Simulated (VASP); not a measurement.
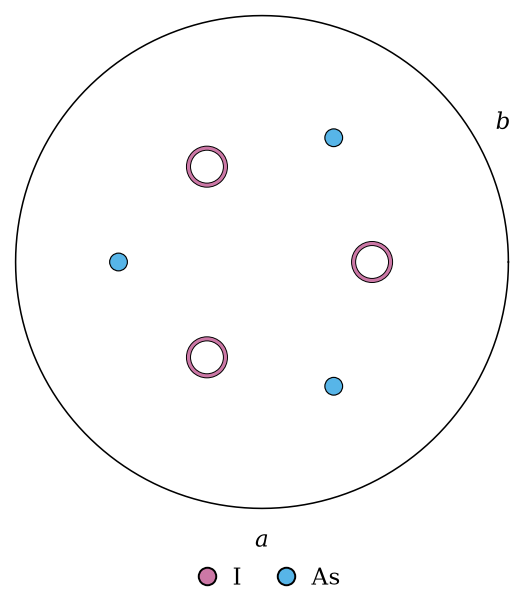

Crystal: Ca₂AsI, an entry of the Crystallography Open Database, as set up for an electronic-structure calculation. Directions from one calcium atom at (2/3, 1/3, 0.102) to its bonded neighbours, in stereographic projection down c (filled: above the plane of the page or in it, open: below). The drawing is computed from the coordinates (standard cell, symmetry found to 0.002 Å).

Neighbours are counted up to 3.84 Å for I, 3.60 Å for As.

```yaml
crystal:
  lattice:
    - [4.39700, 0.00000, 0.00000]
    - [-2.19850, 3.80791, 0.00000]
    - [0.00000, 0.00000, 22.29000]
  atoms:
    - { symbol: I, position: [0.00000, 0.00000, 0.00000] }
    - { symbol: As, position: [0.33333, 0.66667, 0.16667] }
    - { symbol: Ca, position: [0.66667, 0.33333, 0.10203] }
    - { symbol: Ca, position: [0.00000, 0.00000, 0.23130] }
    - { symbol: I, position: [0.66667, 0.33333, 0.33333] }
    - { symbol: As, position: [0.00000, 0.00000, 0.50000] }
    - { symbol: Ca, position: [0.33333, 0.66667, 0.43537] }
    - { symbol: Ca, position: [0.66667, 0.33333, 0.56463] }
    - { symbol: I, position: [0.33333, 0.66667, 0.66667] }
    - { symbol: As, position: [0.66667, 0.33333, 0.83333] }
    - { symbol: Ca, position: [0.00000, 0.00000, 0.76870] }
    - { symbol: Ca, position: [0.33333, 0.66667, 0.89797] }
```

How many neighbours are there, and at what angles?

6: 3 As at 2.92 Å, 3 I at 3.41 Å. Angles between bonds: 80° (3×), 90° (6×), 98° (3×), 168° (3×).

What is the site's symmetry in the crystal?

Point group 3m (C3v), order 6: one threefold axis, three mirror planes. In No. 166, R-3m, hexagonal axes this is Wyckoff position 6c.

The PBE single point behind this (4 atoms in its input) took 7.9 min on one MPI rank of Intel Xeon Platinum 8488C (Sapphire Rapids). Command: `mpirun -np 1 vasp_std > vasp.out`. The host was shared, so the time is rough.
